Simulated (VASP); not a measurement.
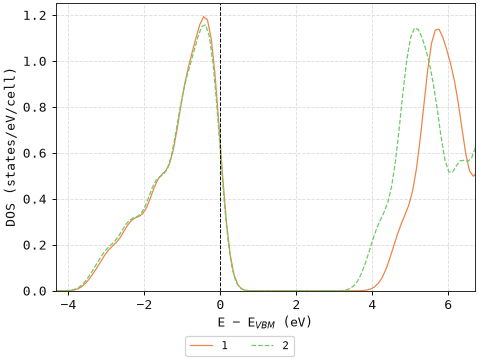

Total densities of states of rocksalt NaH, space group Fm-3m, 2 atoms in the primitive cell (cubic a = 4.880 Å), by two methods on the same cell. The DOS curves are built from the levels of the k mesh with Gaussians 0.55 eV wide, which also blur the band edges; ripples of that width can come from the mesh. Each is counted from its own valence-band top.

Q: Which curve is which? The methods: r2SCAN, PBE.

A: 1 is r2SCAN; 2 is PBE. r2SCAN gives a gap of 4.31 eV and PBE gives a gap of 3.71 eV.

Settings. r2SCAN: VASP PAW PBE potentials, release 64 (Na_pv, H), no spin polarisation, no spin-orbit coupling, 10×10×10 k mesh, 520 eV cutoff, Gaussian smearing of 0.02 eV (VASP 6.6.1). PBE: VASP PAW PBE potentials, release 64 (Na_pv, H), no spin polarisation, no spin-orbit coupling, 10×10×10 k mesh, 520 eV cutoff, Gaussian smearing of 0.02 eV (VASP 6.6.1).

Gaps are the smallest over all k points computed. LDA, GGA and most meta-GGA functionals understate gaps. r2SCAN: the PAW data sets were made with another functional.

Wall-clock times with 2 atoms in the input: PBE band structure, 35 s; r2SCAN band structure, 2.5 min. They ran on one MPI rank of Intel Xeon Platinum 8488C (Sapphire Rapids). Launch command: `mpirun -np 1 vasp_std > vasp.out`. Each time covers all that its run computed. The hosts were shared with other jobs.
